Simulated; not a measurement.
Consider MoS2.

Input file:

```
crystal:
  lattice:
    - [3.1840155185, 0.0, 0.0]
    - [-1.5920077592, 2.757438325, 0.0]
    - [0.0, 0.0, 28.3873198]
  atoms:
    - { symbol: Mo, position: [0.66666667, 0.33333333, 0.0] }
    - { symbol: Mo, position: [0.33333333, 0.66666667, 0.77183523] }
    - { symbol: Mo, position: [0.33333333, 0.66666667, 0.22816477] }
    - { symbol: S, position: [0.33333333, 0.66666667, 0.05466588] }
    - { symbol: S, position: [0.66666667, 0.33333333, 0.82650691] }
    - { symbol: S, position: [0.66666667, 0.33333333, 0.28281249] }
    - { symbol: S, position: [0.33333333, 0.66666667, 0.94533412] }
    - { symbol: S, position: [0.66666667, 0.33333333, 0.71718751] }
    - { symbol: S, position: [0.66666667, 0.33333333, 0.17349309] }
basis:
  ecutwfc: 420
kpoints:
  mp_grid: { grid: [12, 12, 1] }
hamiltonian:
  xc: pbe
  dispersion: d3bj
scf:
  occupations: { method: gaussian, width: 0.02 }
output:
  forces: true
  stress: true
  eigenvalues: true
  write_density: true
  write_potential: true
  elf: true
  volumetric_format: npy
relax:
  adjacent_minimum: "off"
  f_tol: 0.005
  max_steps: 80
  cell: { stress_tol: 0.05 }
```

Launched as:

```sh
dft run input.yaml --threads 1 --pin off --max-ram 3072MiB --backend cpu --events-out ev --progress --plain --runs-dir out
```

Below, planes, directions and counts refer to the conventional cell (a = 3.15 Å, b = 3.15 Å, c = 18.75 Å, α = 90.00°, β = 90.00°, γ = 120.00°).

The fields are those of the relaxed geometry.

Space group P-6m2; a structure from a database of computed crystals, not necessarily the ambient phase; computed without spin polarisation.

Level of theory: DFT PBE+D3(BJ), scalar-relativistic, plane waves, PAW.

**What will maps of the valence pseudo-density and electron localisation function show?**

Mo–S (2.40 Å): the density is about 0.61 e/Å³ at the midpoint; the ELF peaks at about 0.85 in the valence shell of S, 0.8 Å from its nucleus, and is about 0.45 at the midpoint.

**Does the calculation give a band gap?**

It is gapped, with a Kohn–Sham gap of 0.95 eV on the k-point mesh (the band edges may lie off the mesh, which would make the gap smaller).

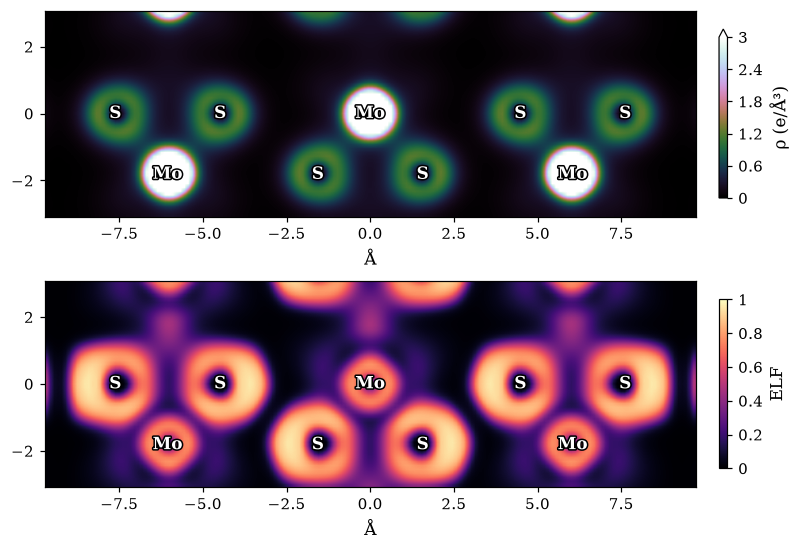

Computed valence pseudo-density and electron localisation function on the (110) plane of the conventional cell, in this order. 

In a PAW calculation such maps are meaningful between the atoms, not at the nuclei.

The PBE+D3(BJ) cell relaxation behind this (9 atoms in its input) needed 12 min (wall time) on one thread (processor not recorded). The program was a development build.
